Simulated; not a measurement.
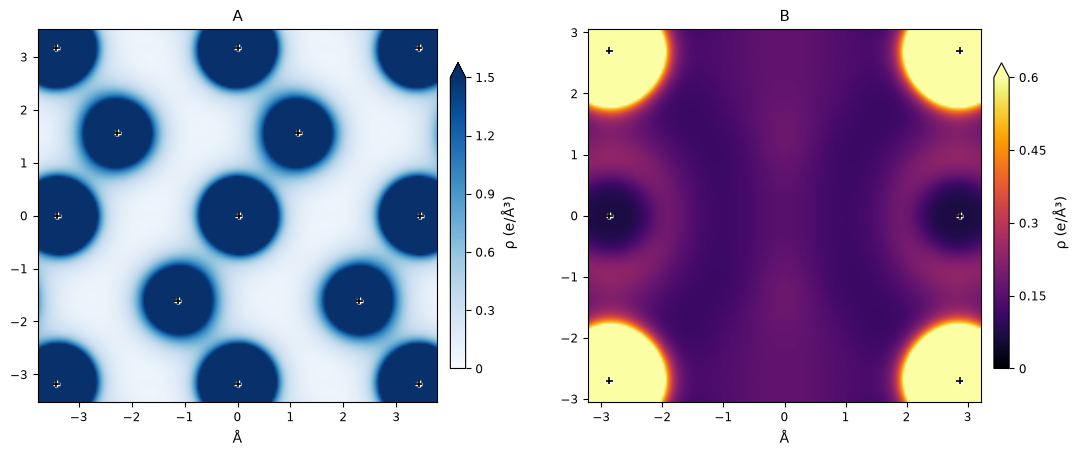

The valence pseudo-density of 2 systems, each on a plane through atoms (crosses mark nuclei in the plane).

Method: DFT PBEsol, scalar-relativistic, plane waves, PAW.

System 1: Sc3Al, the (11̄0) plane of the conventional cell. Space group P4/mmm; a cell that goes back to a database of computed crystals (as listed there, or changed since), not necessarily the ambient phase; computed pressure about 4 GPa in this cell.

```
Sc Al
1.0
     3.82174    0.00000    0.00000
     0.00000    3.82174    0.00000
     0.00000    0.00000    5.73260
Sc Al
3 1
Direct
  0.50000 0.00000 0.50000
  0.00000 0.50000 0.50000
  0.50000 0.50000 0.00000
  0.00000 0.00000 0.00000
```

System 2: CuO, the (101̄) plane of the conventional cell. Space group Cc; not relaxed (largest force 0.8 eV/Å); computed pressure about −3 GPa in this cell; computed without spin polarisation.

```
Cu O
1.0
     4.68930    0.00000    0.00000
     0.00000    3.42680    0.00000
    -0.86055    0.00000    5.05944
Cu O
4 4
Direct
  0.25000 0.24680 0.00000
  0.75000 0.74680 0.00000
  0.25000 0.75320 0.50000
  0.75000 0.25320 0.50000
  0.48850 0.91710 0.25370
  0.98850 0.41710 0.25370
  0.48850 0.08290 0.75370
  0.98850 0.58290 0.75370
```

### Match each panel to its system.

Panel A is system 2, CuO: the plane holds Cu and O. Cu–O (1.93 Å): ρ at the midpoint is about 0.68 e/Å³. Panel B is system 1, Sc3Al: the plane holds Sc and Al. Sc–Al (2.70 Å): ρ at the midpoint is about 0.21 e/Å³.

Cost: of two timed runs behind this (PBEsol single point; inputs of 4 atoms), the shorter took 18 s of wall time and the longer 64 s, on one thread of Intel Xeon at 2.7 GHz. Launch command: `dft run input.yaml --threads 1 --pin off --max-ram 2560MiB --backend cpu --events-out ev --progress --plain --runs-dir out`. The hosts were shared, so the times are rough. The program was a development build.
